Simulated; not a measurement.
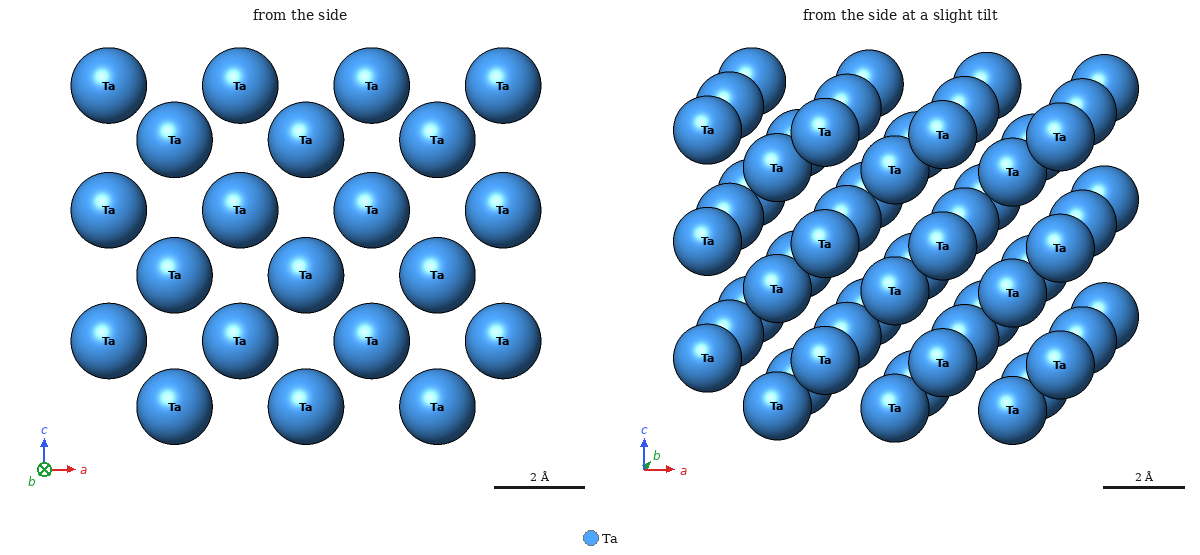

A spheres-only picture of a periodic slab, seen from the side and from the side at a slight tilt. The surface normal points up in side views; the vacuum is left out. 3×2 cells are drawn in the plane, with atoms at the edges repeated.

The cell holds 6 Ta. The slab was cut from bulk Ta (Fm-3m).

Q: What height do the atoms span?

A: About 7 Å from the lowest to the highest atom.

Q: Name the atomic layers in order from the top face down.

A: Six planes: Ta / Ta / Ta / Ta / Ta / Ta.

Q: Along which plane was the crystal cut?

A: (1 1 0).

Level of theory and settings: DFT PBEsol, scalar-relativistic, plane waves, PAW, an energy cutoff of 420 eV, a 10×7×1 grid in reciprocal space, Gaussian smearing of 0.1 eV, no spin polarisation.

Q: Work functions?

A: 3.94 eV at the top and 3.87 eV at the bottom.

It derives from a structure based on an entry of the Crystallography Open Database, from which, or from its relaxed cell, a slab was cut. The atoms were relaxed in a fixed cell with the program, DFT PBEsol, scalar-relativistic, plane waves, PAW, but for three held in place.

Some atoms or directions were held in place while the rest relaxed, and force components of up to 1.7 eV/Å remain.

Run time: a run of the PBEsol relaxation behind this (6 atoms in its input) took 1.8 min of wall time on one thread of Intel Xeon Platinum 8259CL (Skylake/Cascade Lake), with a peak memory of 0.63 GiB. The command was `dft run input.yaml --threads 1 --pin off --max-ram 2560MiB --backend cpu --events-out ev --progress --plain --runs-dir out`. The host was shared, so the time is rough. The program was a development build.
